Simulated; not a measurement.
**RbBH4: density, localisation and related maps**

The calculation's input:

```
crystal:
  lattice:
    - [3.2098511805, -3.2203252745, 0.0]
    - [3.2098511805, 3.2203252745, 0.0]
    - [0.0, 0.0, 4.4427789147]
  atoms:
    - { symbol: Rb, position: [0.0, 0.0, 0.0] }
    - { symbol: B, position: [0.5, 0.5, 0.5] }
    - { symbol: H, position: [0.7240957962, 0.5002955151, 0.6614845893] }
    - { symbol: H, position: [0.2759042038, 0.4997044849, 0.6614845893] }
    - { symbol: H, position: [0.4997044849, 0.2759042038, 0.3385154107] }
    - { symbol: H, position: [0.5002955151, 0.7240957962, 0.3385154107] }
basis:
  ecutwfc: 420
kpoints:
  mp_grid: { grid: [6, 6, 6] }
hamiltonian:
  xc: pbe
scf:
  occupations: { method: gaussian, width: 0.02 }
output:
  forces: true
  stress: true
  eigenvalues: true
  write_density: true
  write_potential: true
  elf: true
  volumetric_format: npy
relax:
  adjacent_minimum: "off"
  f_tol: 0.01
  max_steps: 30
  cell: { stress_tol: 0.1, fix: [volume] }
```

Launched as:

```sh
dft run input.yaml --threads 1 --pin off --max-ram 2560MiB --backend cpu --events-out ev --progress --plain --runs-dir out
```

Below, planes, directions and counts refer to the conventional cell (a = 6.41 Å, b = 6.43 Å, c = 4.45 Å, α = 90.00°, β = 90.00°, γ = 90.00°).

The fields are those of the run's last geometry, not of the input's.

Space group C222; changed on purpose from its base cell (volume × 1.10, shape and atoms relaxed).

All numbers below come from DFT PBE, scalar-relativistic, plane waves, PAW.

In a PAW calculation such maps are meaningful between the atoms, not at the nuclei.

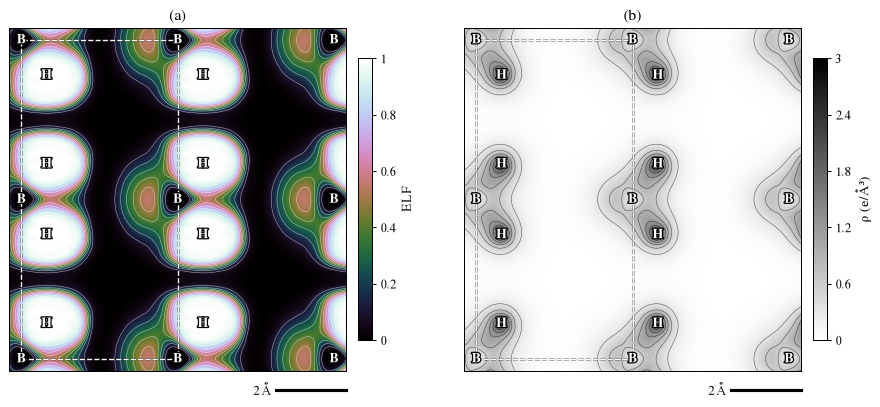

Figure 1. (a) ELF; (b) valence electron density on the (110) plane of the conventional cell.

### Interpret the plot.

- The section cuts through B and H sites.
- B–H (1.23 Å): the density is about 1.1 e/Å³ at the midpoint; the ELF climbs to about 1 towards the hydrogen, as it does in any bond to H: a covalent bond by its length.
- Between the atoms the lowest density in this plane is 0.004 e/Å³.

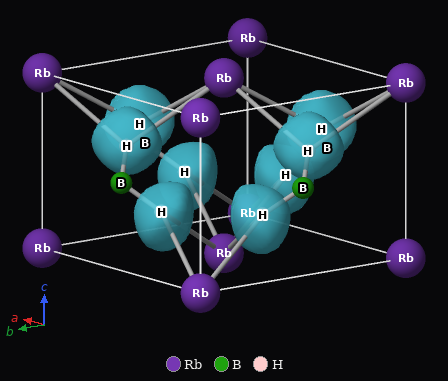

Figure 2. Isosurface of the electron localisation function at 0.85 (cyan), seen at an oblique angle. Core shells and regions of very low density are left out. Sticks mark near contacts.

### Where are the electrons localised?

At this value the surface marks out eight regions around hydrogen nuclei, counted in one cell of 12 atoms. Regions shared between cells count once. Along the contacts the grid gives the following. Rb–H (3.00 Å): the ELF climbs to about 1 towards the hydrogen.

### Does the calculation give a band gap?

It is gapped, with a Kohn–Sham gap of 5.2 eV on the k-point mesh (the band edges may lie off the mesh, which would make the gap smaller).

Run time: the PBE fixed-volume relaxation behind this (6 atoms in its input) took 24 s (wall time) on one thread of Arm Neoverse V2. The host was shared, so the time is rough. The program was a development build.
